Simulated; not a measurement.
# Energy of SiO2 along a shift of atoms along one path

System: SiO2 (I-42d, 6 atoms in the cell).
Method: DFT r2SCAN, scalar-relativistic, plane waves, PAW, no spin polarisation.

The 8 runs differ only in the geometry, by a shift of atoms along one path in a fixed cell. The shift s is measured from run 5: O6 moves along the Cartesian direction (1.00, 0.00, 0.00), and O3, O4 and O5 with it in fixed proportion. The structure derives from an entry of the Crystallography Open Database.

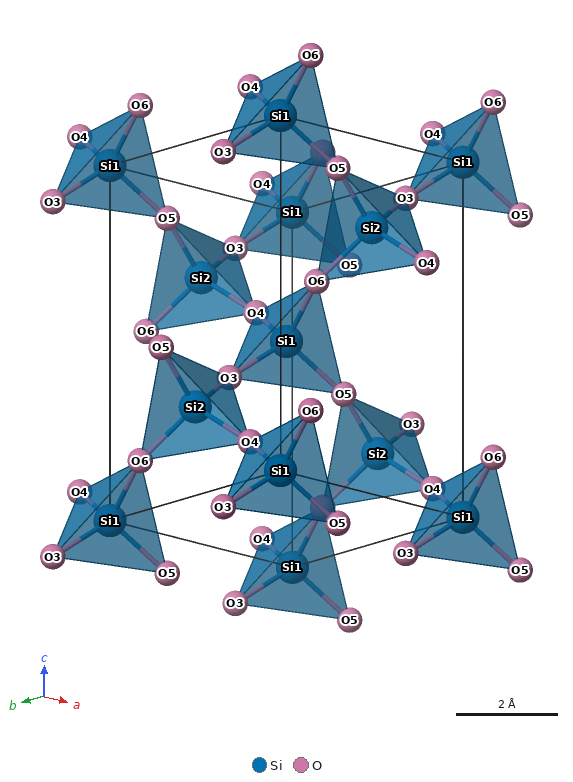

Figure 1. The structure of run 5 (polyhedral view of the cell 2 times as large as that of the calculation, set on its symmetry axes, seen at an oblique angle; polyhedra are completed across the faces of the cell; atoms are numbered from 1 in the order of the input). An atom can appear more than once, as a periodic image.

## Input of run 5
```yaml
crystal:
  lattice:
    - [-2.4732446257, 2.4732446257, 3.6563572071]
    - [2.4732446257, -2.4732446257, 3.6563572071]
    - [2.4732446257, 2.4732446257, -3.6563572071]
  atoms:
    - { symbol: Si, position: [0.0, 0.0, 0.0] }
    - { symbol: Si, position: [0.75, 0.25, 0.5] }
    - { symbol: O, position: [0.9428419418, 0.625, 0.8178419418] }
    - { symbol: O, position: [0.375, 0.1928419418, 0.3178419418] }
    - { symbol: O, position: [0.8071580582, 0.125, 0.1821580582] }
    - { symbol: O, position: [0.875, 0.0571580582, 0.6821580582] }
basis:
  ecutwfc: 500
kpoints:
  mp_grid: { grid: [6, 6, 6] }
hamiltonian:
  xc: r2scan
scf:
  occupations: { method: gaussian, width: 0.05 }
output:
  forces: true
  stress: true
  eigenvalues: true
```

Command:
```bash
dft run input.yaml --threads 2 --pin off --max-ram 5120MiB --backend cpu --events-out ev --progress --plain --runs-dir out
```

Run 7 differs from it as follows:
```diff
-    - { symbol: O, position: [0.9428419418, 0.625, 0.8178419418] }
-    - { symbol: O, position: [0.375, 0.1928419418, 0.3178419418] }
-    - { symbol: O, position: [0.8071580582, 0.125, 0.1821580582] }
-    - { symbol: O, position: [0.875, 0.0571580582, 0.6821580582] }
+    - { symbol: O, position: [0.9200985384, 0.625, 0.7950985384] }
+    - { symbol: O, position: [0.375, 0.1700985384, 0.2950985384] }
+    - { symbol: O, position: [0.8299014616, 0.125, 0.2049014616] }
+    - { symbol: O, position: [0.875, 0.0799014616, 0.7049014616] }
```

## Results, with one run withheld

```csv
run,shift s of O6 (Å),"free energy per atom, from the lowest run given (meV)",pressure (GPa),gap on the mesh (eV),force along the path (eV/Å)
1,−0.4500,241.86,−23.27,5.55,10.777
2,−0.3750,125.80,−18.00,6.01,7.793
3,−0.2250,2.35,−6.18,6.47,2.247
4,−0.0750,0.00,6.03,6.56,−1.693
5,0.0000,28.41,11.64,6.49,−2.737
6,0.0750,65.51,16.56,6.39,−3.083
7,0.1125,?,?,?,?
8,0.1500,102.69,20.51,6.27,−2.763
```

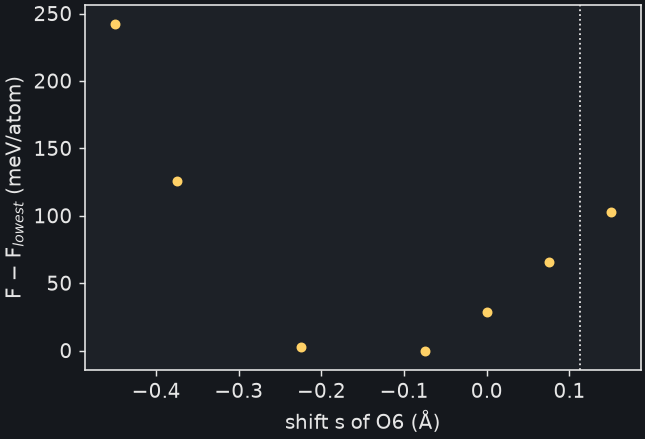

Figure 2. Free energy per atom of the runs given; the dotted line marks run 7.

Fit the runs given and predict run 7.

A cubic polynomial in the coordinate, fitted to the 7 runs given, misses them by at most 2.52 meV per atom. With x = s + 0.1286, it reads F = −8.1214 + 80.9 x + 1862.6 x² − 2557.2 x³ (meV per atom). At run 7 it gives 83.82 meV per atom, and the run itself gives 84.61. The slope of the fit gives a force −dF/ds of −3.199 eV/Å along the path (summed over the atoms that move), and the printed forces give −3.001 eV/Å. The fit has its minimum at s = −0.1494 Å. The fit misses that run by 0.79 meV per atom. The gap on the mesh lies between 5.55 eV (run 1) and 6.56 eV (run 4); run 7 has 6.33 eV. These are gaps of this functional on this mesh, which can miss the band edges; they aren't the measured gap.

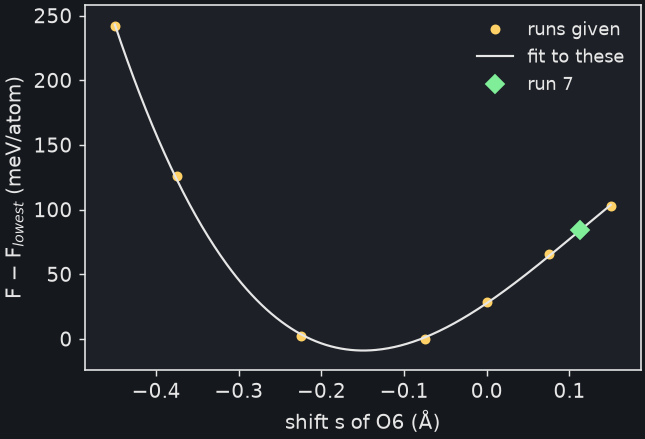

Figure 3. The fit and the withheld run.

## Output, shortened to warnings, some set-up lines, iterations and results (run 7)
```
Basis set: ecut = 500 eV, 2261 PW (Γ), exchange–correlation on 160×160×160 points (64 copies of the dense FFT grid, shifted against one another)
Symmetry: 8 space group operations
k-points: 30 of 216 (time reversal used)
Initial density: superposition of atomic densities (neutral atoms: chi_scale 0, normalization atom), corrected by the library's trained network
[...]
SCF iter   1: F=—  HF=-3559.385259 eV  |F-HF|=—  |Δ(HF+E_count)|=         —  Δρ=6.17e-3  dr2=3.07e-2  dr2_τ=6.76e-1  ethr=1.77e-3  ⟨swp⟩=7.5  Hψ=4147  notcnv=0  defer=3
SCF iter   2: F=—  HF=-3559.583981 eV  |F-HF|=—  |Δ(HF+E_count)|=   1.99e-1  Δρ=4.01e-3  dr2=6.11e-3  dr2_τ=9.25e-4  ethr=9.61e-5  ⟨swp⟩=3.0  Hψ=1610  notcnv=0  defer=46
SCF iter   3: F=—  HF=-3559.583766 eV  |F-HF|=—  |Δ(HF+E_count)|=   2.15e-4  Δρ=7.71e-4  dr2=3.54e-4  dr2_τ=1.00e-4  ethr=1.91e-5  ⟨swp⟩=2.1  Hψ=1052  notcnv=0  defer=16
SCF iter   4: F=—  HF=-3559.583750 eV  |F-HF|=—  |Δ(HF+E_count)|=   1.56e-5  Δρ=1.86e-4  dr2=2.37e-5  dr2_τ=1.73e-6  ethr=1.11e-6  ⟨swp⟩=2.0  Hψ=1041  notcnv=0  defer=16
SCF iter   5: F=—  HF=-3559.583739 eV  |F-HF|=—  |Δ(HF+E_count)|=   1.13e-5  Δρ=6.35e-5  dr2=2.64e-6  dr2_τ=1.73e-7  ethr=7.39e-8  ⟨swp⟩=2.0  Hψ=1087  notcnv=0  defer=16
SCF iter   6: F=—  HF=-3559.583739 eV  |F-HF|=—  |Δ(HF+E_count)|=   3.62e-7  Δρ=2.40e-5  dr2=3.89e-7  dr2_τ=1.19e-8  ethr=8.26e-9  ⟨swp⟩=2.1  Hψ=1088  notcnv=0  defer=16
SCF iter   7: F=-3559.583739 eV  HF=-3559.583739 eV  |F-HF|=1.13e-9  |Δ(HF+E_count)|=   2.59e-8  Δρ=2.89e-6  dr2=4.84e-9  dr2_τ=4.00e-10  ethr=3.13e-10  ⟨swp⟩=8.7  Hψ=2981  …
SCF 1 converged in 7 iterations: F = -3559.583739 eV  dr2 = 4.84e-9
SCF converged after 7 iterations
Free energy (F): -3559.583739 eV
Harris-Foulkes:  -3559.583739 eV  (|F-HF|=1.13e-9)
Internal energy: -3559.583739 eV  (E = F + TS)
E sigma→0 (E₀):  -3559.583739 eV
Fermi energy:    3.835302 eV
--- Per-component energies (eV) ---
  E_band       = -219.209828
  E_kinetic    = 824.743767
  E_local      = -2528.873020  (includes V_loc(G=0)·N_el)
  E_nonlocal   = 240.814782
  E_hartree    = 953.744472
  E_xc         = -403.505043
  E_vxc        = -534.127591  (∫ρ·V_xc dr)
  E_paw        = -1686.891103  (= ΣΔE_a)
  E_vpaw       = -162.725592  (= ΣTr[D̂ρ^β])
  E_aug_tail   = 0.004542  (compensation charges beyond the density's cutoff)
  E_vtau       = 33.466805  (kinetic-family band-sum trace: ∫τ·v_τ [+ j·A + Jᵃ·Aᵃ] dr)
  E_ewald      = -959.341506
  E_core_change = -0.280630  (= ΣΔE_core)
  E_smearing   = -0.000000  (= −TS)
  E_closure    = -0.000000  (closes the sum)
  Σ components = -3559.583739   (vs F -3559.583739, Δ=0.00e0)
--- Forces (eV/Å), atoms counted from 1 ---
  atom   1  Si     0.00000000    -0.00000000     0.00000000
  atom   2  Si     0.00000000     0.00000000     0.00000000
  atom   3  O     -0.00000000     0.75027735    -0.00000000
  atom   4  O      0.75027735    -0.00000000     0.00000000
  atom   5  O     -0.00000000    -0.75027735     0.00000000
  atom   6  O     -0.75027735     0.00000000     0.00000000
  max |Σ_I F_I| component: 1.13e-16 eV/Å
--- Stress (GPa, compression-positive) ---
       19.217619       0.000000       0.000000
        0.000000      19.217619       0.000000
        0.000000       0.000000      17.579698
  P = ⅓ Tr σ = 18.6716 GPa (186.716 kbar)
```

Timing: 8 timed runs behind this (r2SCAN single point; inputs of 6 atoms) needed 5.5 to 6 s of wall time each (median 5.9 s), on 2 threads of Arm Neoverse V2. The hosts were shared with other jobs. The program was a development build.
